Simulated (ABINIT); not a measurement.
**Dielectric calculation of BaTiO3 (part 3 of 3)**

Continued. System: BaTiO3 (Pm-3m, 5 atoms in the cell). Method: Kohn-Sham DFT of a periodic cell, PBE, PseudoDojo NC SR PBE v0.4.1 standard, no spin polarisation (ABINIT 10.8.3); cutoff 1142.88 eV, 4×4×4 k-mesh, fixed occupations. The structure derives from an entry of the Crystallography Open Database.

Geometry of the input (Å; fractional positions):
```
4.0060  0.0000  0.0000
0.0000  4.0060  0.0000
0.0000  0.0000  4.0060
Ba 0.5000  0.5000  0.5000
Ti 0.0000  0.0000  0.0000
O  0.0000  0.0000  0.5000
O  0.0000  0.5000  0.0000
O  0.5000  0.0000  0.0000
```

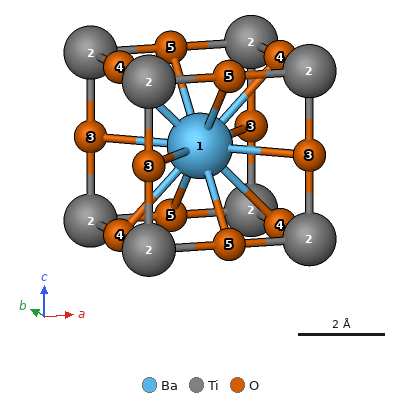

*The input geometry (ball-and-stick view of the cell of the calculation, seen slightly off an axis; atoms are numbered from 1 in the order of the input). An atom can appear more than once, as a periodic image.*

Log, continued
```
     iter   2DEtotal(Ha)        deltaE(Ha) residm    vres2
-ETOT  1  -26.931839153792     -2.693E+01 2.220E-01 0.000E+00
 ETOT  2  -27.576190740296     -6.444E-01 4.958E-02 0.000E+00
 ETOT  3  -27.655320917657     -7.913E-02 3.467E-03 0.000E+00
 ETOT  4  -27.668381981891     -1.306E-02 2.435E-03 0.000E+00
 ETOT  5  -27.670971889904     -2.590E-03 2.891E-04 0.000E+00
 ETOT  6  -27.671537812322     -5.659E-04 2.006E-04 0.000E+00
 ETOT  7  -27.671671427323     -1.336E-04 2.322E-05 0.000E+00
 ETOT  8  -27.671704171250     -3.274E-05 1.595E-05 0.000E+00
 ETOT  9  -27.671712428727     -8.257E-06 1.886E-06 0.000E+00
 ETOT 10  -27.671714550322     -2.122E-06 1.292E-06 0.000E+00
 ETOT 11  -27.671715104507     -5.542E-07 1.546E-07 0.000E+00
 ETOT 12  -27.671715250970     -1.465E-07 1.058E-07 0.000E+00
 ETOT 13  -27.671715290126     -3.916E-08 1.276E-08 0.000E+00
 ETOT 14  -27.671715300683     -1.056E-08 8.738E-09 0.000E+00
 ETOT 15  -27.671715303555     -2.872E-09 1.059E-09 0.000E+00
 ETOT 16  -27.671715304341     -7.867E-10 7.255E-10 0.000E+00
 ETOT 17  -27.671715304558     -2.169E-10 8.822E-11 0.000E+00
 ETOT 18  -27.671715304618     -6.010E-11 6.049E-11 0.000E+00
 ETOT 19  -27.671715304635     -1.703E-11 7.377E-12 0.000E+00
 ETOT 20  -27.671715304640     -4.498E-12 5.060E-12 0.000E+00
 ETOT 21  -27.671715304641     -1.229E-12 6.187E-13 0.000E+00
 ETOT 22  -27.671715304642     -4.228E-13 4.244E-13 0.000E+00
 ETOT 23  -27.671715304642     -1.457E-13 5.201E-14 0.000E+00
 ETOT 24  -27.671715304642      1.172E-13 3.568E-14 0.000E+00
 ETOT 25  -27.671715304642     -2.345E-13 4.382E-15 0.000E+00
 ETOT 26  -27.671715304642      1.670E-13 3.005E-15 0.000E+00
 ETOT 27  -27.671715304642     -5.684E-14 3.699E-16 0.000E+00
 ETOT 28  -27.671715304642      9.592E-14 2.536E-16 0.000E+00
 ETOT 29  -27.671715304642     -9.237E-14 3.128E-17 0.000E+00
 ETOT 30  -27.671715304642     -3.553E-14 2.143E-17 0.000E+00
 ETOT 31  -27.671715304642      3.908E-14 2.649E-18 0.000E+00
 ETOT 32  -27.671715304642     -4.974E-14 1.814E-18 0.000E+00
 ETOT 33  -27.671715304642      7.105E-15 9.989E-19 0.000E+00

 At SCF step   33   max residual=  9.99E-19 < tolwfr=  1.00E-18 =>converged.
================================================================================

 ----iterations are completed or convergence reached----

 Mean square residual over all n,k,spin=   61.027E-20; max=  99.885E-20
 dfpt_looppert : ek2=    5.5109960421E+01
          f-sum rule ratio=    9.9556492479E-01
 Expectation of eigenvalue derivatives (hartree) for nkpt=  32  k points:
  (in case of degenerate eigenvalues, averaged derivative)
 kpt#   1, nband= 20, wtk=  0.03125, kpt=  0.1250  0.1250  0.1250 (reduced coord)
   0.00008   -0.00133   -0.00125   -0.00125    0.00850    0.00657    0.00347    0.00347
  -0.00340   -0.00340    0.03769   -0.09568   -0.03915   -0.03915   -0.08496   -0.08496
  -0.14532    0.02741   -0.04393   -0.04393
 prteigrs : prtvol=0 or 1, do not print more k-points.

 2DEtotal=   -0.2767171530E+02 Ha. Also 2DEtotal=   -0.752985733243E+03 eV
    (  non-var. 2DEtotal :   -2.7671715302E+01 Ha)
================================================================================

 ---- first-order wavefunction calculations are completed ----

 Total localisation tensor (bohr^2) in cartesian coordinates
  WARNING : still subject to testing - especially symmetries.
      direction              matrix element
   alpha     beta       real part   imaginary part
     1        1       0.7669915845    0.0000000000
     1        2       0.0000000000    0.0000000000
     1        3       0.0000000000    0.0000000000
     2        1       0.0000000000    0.0000000000
     2        2       0.7669915844    0.0000000000
     2        3       0.0000000000    0.0000000000
     3        1       0.0000000000    0.0000000000
     3        2       0.0000000000    0.0000000000
     3        3       0.7669915846   -0.0000000000

 respfn : d/dk was computed, but no 2DTE, so no DDB output.

================================================================================
== DATASET  3 ==================================================================

--- !DatasetInfo
iteration_state: {dtset: 3, }
dimensions: {natom: 5, nkpt: 32, mband: 20, nsppol: 1, nspinor: 1, nspden: 1, mpw: 5686, }
cutoff_energies: {ecut:  42.0, pawecutdg:  -1.0, }
electrons: {nelect:   4.00000000E+01, charge:   0.00000000E+00, occopt:   1.00000000E+00, tsmear:   1.00000000E-02, }
meta: {optdriver: 1, rfelfd: 3, }
...

 mkfilename : getwfk/=0, take file _WFK from output of DATASET   1.

 mkfilename : getddk/=0, take file _1WF from output of DATASET   2.

 Exchange-correlation functional for the present dataset will be:
  GGA: Perdew-Burke-Ernzerhof functional - ixc=11
  J.P.Perdew, K.Burke, M.Ernzerhof, PRL 77, 3865 (1996)

 Real(R)+Recip(G) space primitive vectors, cartesian coordinates (Bohr,Bohr^-1):
 R(1)=  7.5702429  0.0000000  0.0000000  G(1)=  0.1320962  0.0000000  0.0000000
 R(2)=  0.0000000  7.5702429  0.0000000  G(2)=  0.0000000  0.1320962  0.0000000
 R(3)=  0.0000000  0.0000000  7.5702429  G(3)=  0.0000000  0.0000000  0.1320962
 Unit cell volume ucvol=  4.3383985E+02 bohr^3
 Angles (23,13,12)=  9.00000000E+01  9.00000000E+01  9.00000000E+01 degrees
 setup1 : take into account q-point for computing boxcut.

 getcut: wavevector=  0.0000  0.0000  0.0000  ngfft=  48  48  48
         ecut(hartree)=     42.000   => boxcut(ratio)=   2.17341
--------------------------------------------------------------------------------

 ==>  initialize data related to q vector <==

 The list of irreducible perturbations for this q vector is:
    1)    idir= 1    ipert=   7

================================================================================

 The perturbation idir=   2  ipert=   7 is
 symmetric of a previously calculated perturbation.
 So, its SCF calculation is not needed.

 The perturbation idir=   3  ipert=   7 is
 symmetric of a previously calculated perturbation.
 So, its SCF calculation is not needed.

--------------------------------------------------------------------------------
 Perturbation wavevector (in red.coord.)   0.000000  0.000000  0.000000
 Perturbation : homogeneous electric field along direction   1
 The set of symmetries contains only one element for this perturbation.
 symkpt : not enough symmetry to change the number of k points.

--------------------------------------------------------------------------------

--------------------------------------------------------------------------------

 Initialisation of the first-order wave-functions :
  ireadwf=   0

--- !BeginCycle
iteration_state: {dtset: 3, }
solver: {iscf: 7, nstep: 80, nline: 4, wfoptalg: 0, }
tolerances: {tolvrs: 1.00E-10, }
...

     iter   2DEtotal(Ha)        deltaE(Ha) residm    vres2
-ETOT  1  -111.64594083635     -1.116E+02 8.893E+00 1.026E+04
 ETOT  2  -124.59359782262     -1.295E+01 9.864E-01 9.957E+02
 ETOT  3  -126.82090628910     -2.227E+00 4.931E-01 5.413E+01
 ETOT  4  -127.26915844922     -4.483E-01 1.103E-01 1.144E+01
 ETOT  5  -127.38508199136     -1.159E-01 5.001E-02 4.388E-01
 ETOT  6  -127.41660526250     -3.152E-02 1.176E-02 1.071E-01
 ETOT  7  -127.42593842461     -9.333E-03 6.035E-03 6.685E-02
 ETOT  8  -127.42879005295     -2.852E-03 1.349E-03 7.343E-03
 ETOT  9  -127.42968333619     -8.933E-04 7.661E-04 1.445E-03
 ETOT 10  -127.42997268197     -2.893E-04 1.624E-04 8.606E-04
 ETOT 11  -127.43006799033     -9.531E-05 9.964E-05 6.572E-04
 ETOT 12  -127.43010040111     -3.241E-05 2.031E-05 2.115E-04
 ETOT 13  -127.43011149108     -1.109E-05 1.323E-05 1.772E-04
 ETOT 14  -127.43011539298     -3.902E-06 2.629E-06 4.652E-05
 ETOT 15  -127.43011675438     -1.361E-06 1.772E-06 2.438E-06
 ETOT 16  -127.43011723722     -4.828E-07 3.476E-07 6.272E-06
 ETOT 17  -127.43011741022     -1.730E-07 2.387E-07 1.593E-06
 ETOT 18  -127.43011747284     -6.262E-08 4.648E-08 1.002E-06
 ETOT 19  -127.43011749545     -2.260E-08 3.231E-08 2.198E-07
 ETOT 20  -127.43011750364     -8.197E-09 6.215E-09 2.837E-07
 ETOT 21  -127.43011750667     -3.027E-09 4.403E-09 1.299E-07
 ETOT 22  -127.43011750780     -1.125E-09 8.424E-10 7.021E-09
 ETOT 23  -127.43011750820     -3.994E-10 6.013E-10 8.027E-10
 ETOT 24  -127.43011750834     -1.493E-10 1.135E-10 5.546E-10
 ETOT 25  -127.43011750840     -5.213E-11 8.140E-11 2.013E-10
 ETOT 26  -127.43011750841     -1.519E-11 1.527E-11 5.812E-10
 ETOT 27  -127.43011750842     -1.022E-11 1.105E-11 1.162E-10
 ETOT 28  -127.43011750843     -3.467E-12 2.070E-12 3.967E-11

 At SCF step   28       vres2   =  3.97E-11 < tolvrs=  1.00E-10 =>converged.
-open ddk wf file :runo_DS2_1WF16
-open ddk wf file :runo_DS2_1WF17
-open ddk wf file :runo_DS2_1WF18
================================================================================

 ----iterations are completed or convergence reached----

 Mean square residual over all n,k,spin=   13.093E-15; max=  20.704E-13

 2DEtotal=   -0.1274301175E+03 Ha. Also 2DEtotal=   -0.346755014689E+04 eV
    (  non-var. 2DEtotal :   -1.2743011429E+02 Ha)
================================================================================

 ---- first-order wavefunction calculations are completed ----

 ==> Compute Derivative Database <==
 The violation of the charge neutrality conditions
 by the effective charges is as follows :
    atom        electric field
 displacement     direction
       1               1        0.177323        0.000000
       1               2        0.000000        0.000000
       1               3        0.000000        0.000000
       2               1        0.000000        0.000000
       2               2        0.177323        0.000000
       2               3        0.000000        0.000000
       3               1        0.000000        0.000000
       3               2        0.000000        0.000000
       3               3        0.177323        0.000000

 Effective charge tensors after
 imposition of the charge neutrality (if requested by user),
 and eventual restriction to some part :
   atom    displacement
         1         1    2.712505E+00    0.000000E+00    0.000000E+00
         1         2    0.000000E+00    2.712505E+00    0.000000E+00
         1         3    0.000000E+00    0.000000E+00    2.712505E+00
         2         1    7.101858E+00    0.000000E+00    0.000000E+00
         2         2    0.000000E+00    7.101858E+00    0.000000E+00
         2         3    0.000000E+00    0.000000E+00    7.101858E+00
         3         1   -2.117875E+00    0.000000E+00    0.000000E+00
         3         2    0.000000E+00   -2.117875E+00    0.000000E+00
         3         3    0.000000E+00    0.000000E+00   -5.578613E+00
         4         1   -2.117875E+00    0.000000E+00    0.000000E+00
         4         2    0.000000E+00   -5.578613E+00    0.000000E+00
         4         3    0.000000E+00    0.000000E+00   -2.117875E+00
         5         1   -5.578613E+00    0.000000E+00    0.000000E+00
         5         2    0.000000E+00   -2.117875E+00    0.000000E+00
         5         3    0.000000E+00    0.000000E+00   -2.117875E+00
 Now, the imaginary part of the dynamical matrix is zeroed

  Dielectric tensor, in cartesian coordinates,
     j1       j2             matrix element
  dir pert dir pert     real part    imaginary part

   1    7   1    7         6.3581194057        -0.0000000000

   2    7   2    7         6.3581194057        -0.0000000000

   3    7   3    7         6.3581194057        -0.0000000000

  Effective charges, in cartesian coordinates,
  (from electric field response)
   if specified in the inputs, charge neutrality has been imposed
     j1       j2             matrix element
  dir pert dir pert     real part    imaginary part

   1    1   1    7         2.7125046534         0.0000000000
   1    2   1    7         7.1018582125         0.0000000000
   1    3   1    7        -2.1178751380         0.0000000000
   1    4   1    7        -2.1178751380         0.0000000000
   1    5   1    7        -5.5786125927         0.0000000000

   2    1   2    7         2.7125046534         0.0000000000
   2    2   2    7         7.1018582125         0.0000000000
   2    3   2    7        -2.1178751380         0.0000000000
   2    4   2    7        -5.5786125927         0.0000000000
   2    5   2    7        -2.1178751380         0.0000000000

   3    1   3    7         2.7125046534         0.0000000000
   3    2   3    7         7.1018582125         0.0000000000
   3    3   3    7        -5.5786125927         0.0000000000
   3    4   3    7        -2.1178751380         0.0000000000
   3    5   3    7        -2.1178751380         0.0000000000

== END DATASET(S) ==============================================================
================================================================================

 -outvars: echo values of variables after computation  --------
            acell      7.5702428604E+00  7.5702428604E+00  7.5702428604E+00 Bohr
           etotal1    -1.3738617972E+02
           etotal2    -2.7671715305E+01
           etotal3    -1.2743011751E+02
            fcart1    -0.0000000000E+00 -0.0000000000E+00 -0.0000000000E+00
                      -0.0000000000E+00 -0.0000000000E+00 -0.0000000000E+00
                      -0.0000000000E+00 -0.0000000000E+00 -0.0000000000E+00
                      -0.0000000000E+00 -0.0000000000E+00 -0.0000000000E+00
                      -0.0000000000E+00 -0.0000000000E+00 -0.0000000000E+00
            fcart3     0.0000000000E+00  0.0000000000E+00  0.0000000000E+00
                       0.0000000000E+00  0.0000000000E+00  0.0000000000E+00
                       0.0000000000E+00  0.0000000000E+00  0.0000000000E+00
                       0.0000000000E+00  0.0000000000E+00  0.0000000000E+00
                       0.0000000000E+00  0.0000000000E+00  0.0000000000E+00
           strten1    -6.3841086091E-05 -6.3841086091E-05 -6.3841086091E-05
                       0.0000000000E+00  0.0000000000E+00  0.0000000000E+00
           strten3     0.0000000000E+00  0.0000000000E+00  0.0000000000E+00
                       0.0000000000E+00  0.0000000000E+00  0.0000000000E+00
           xangst      2.0030000000E+00  2.0030000000E+00  2.0030000000E+00
                       0.0000000000E+00  0.0000000000E+00  0.0000000000E+00
                       0.0000000000E+00  0.0000000000E+00  2.0030000000E+00
                       0.0000000000E+00  2.0030000000E+00  0.0000000000E+00
                       2.0030000000E+00  0.0000000000E+00  0.0000000000E+00
             xred      5.0000000000E-01  5.0000000000E-01  5.0000000000E-01
                       0.0000000000E+00  0.0000000000E+00  0.0000000000E+00
                       0.0000000000E+00  0.0000000000E+00  5.0000000000E-01
                       0.0000000000E+00  5.0000000000E-01  0.0000000000E+00
                       5.0000000000E-01  0.0000000000E+00  0.0000000000E+00
 Calculation completed.
```

File anaddb.abo
```
.Version 10.8.3 of ANADDB
================================================================================

 -outvars_anaddb: echo values of input variables ----------------------

 Flags :
     dieflag         2
 Miscellaneous information :
         asr         2

================================================================================

 read the DDB information and perform some checks

  ==== Info on the Cryst% object ====
 Real(R)+Recip(G) space primitive vectors, cartesian coordinates (Bohr,Bohr^-1):
 R(1)=  7.5702429  0.0000000  0.0000000  G(1)=  0.1320962  0.0000000  0.0000000
 R(2)=  0.0000000  7.5702429  0.0000000  G(2)=  0.0000000  0.1320962  0.0000000
 R(3)=  0.0000000  0.0000000  7.5702429  G(3)=  0.0000000  0.0000000  0.1320962
 Unit cell volume ucvol=  4.3383985E+02 bohr^3
 Angles (23,13,12)=  9.00000000E+01  9.00000000E+01  9.00000000E+01 degrees
 Time-reversal symmetry is present
 Reduced atomic positions [iatom, xred, symbol]:
    1)    0.5000000  0.5000000  0.5000000  Ba
    2)    0.0000000  0.0000000  0.0000000  Ti
    3)    0.0000000  0.0000000  0.5000000   O
    4)    0.0000000  0.5000000  0.0000000   O
    5)    0.5000000  0.0000000  0.0000000   O

 DDB file with 3 blocks has been read.

================================================================================

 Dielectric Tensor and Effective Charges

 anaddb : Zero the imaginary part of the Dynamical Matrix at Gamma,
   and impose the ASR on the effective charges

 The violation of the charge neutrality conditions
 by the effective charges is as follows :
    atom        electric field
 displacement     direction
       1               1        0.177323        0.000000
       1               2        0.000000        0.000000
       1               3        0.000000        0.000000
       2               1        0.000000        0.000000
       2               2        0.177323        0.000000
       2               3        0.000000        0.000000
       3               1        0.000000        0.000000
       3               2        0.000000        0.000000
       3               3        0.177323        0.000000

 Effective charge tensors after
 imposition of the charge neutrality (if requested by user),
 and eventual restriction to some part :
   atom    displacement
         1         1    2.712505E+00    0.000000E+00    0.000000E+00
         1         2    0.000000E+00    2.712505E+00    0.000000E+00
         1         3    0.000000E+00    0.000000E+00    2.712505E+00
         2         1    7.101858E+00    0.000000E+00    0.000000E+00
         2         2    0.000000E+00    7.101858E+00    0.000000E+00
         2         3    0.000000E+00    0.000000E+00    7.101858E+00
         3         1   -2.117875E+00    0.000000E+00    0.000000E+00
         3         2    0.000000E+00   -2.117875E+00    0.000000E+00
         3         3    0.000000E+00    0.000000E+00   -5.578613E+00
         4         1   -2.117875E+00    0.000000E+00    0.000000E+00
         4         2    0.000000E+00   -5.578613E+00    0.000000E+00
         4         3    0.000000E+00    0.000000E+00   -2.117875E+00
         5         1   -5.578613E+00    0.000000E+00    0.000000E+00
         5         2    0.000000E+00   -2.117875E+00    0.000000E+00
         5         3    0.000000E+00    0.000000E+00   -2.117875E+00
 Now, the imaginary part of the dynamical matrix is zeroed

================================================================================

 anaddb : the run completed successfully.
```

Summary

| quantity | value |
| --- | --- |
| outcome | converged |
| space group (tolerance 0.01 Å) | Pm-3m (221) |
| electrons treated | 40 |
| free energy | −3738.4684 eV |
| Fermi energy | 6.419 eV |
| pressure | 1.88 GPa |
| largest force (length of the vector) | under 0.001 eV/Å |
| ε∞ (xx, yy, zz) | 6.36, 6.36, 6.36 |
| Born charges (mean of the diagonal) | Ti2 (7.10 e); all 3 O atoms (−3.27 e); Ba1 (2.71 e) |
| wall time | 22 min |
| peak memory | 0.26 GiB |

Remarks

Points of doubt noted for this run: dojo041 ba apart from other sets; k mesh coarse for field response.

Hardware used: one thread of Arm Neoverse V2. The host was shared with other jobs.
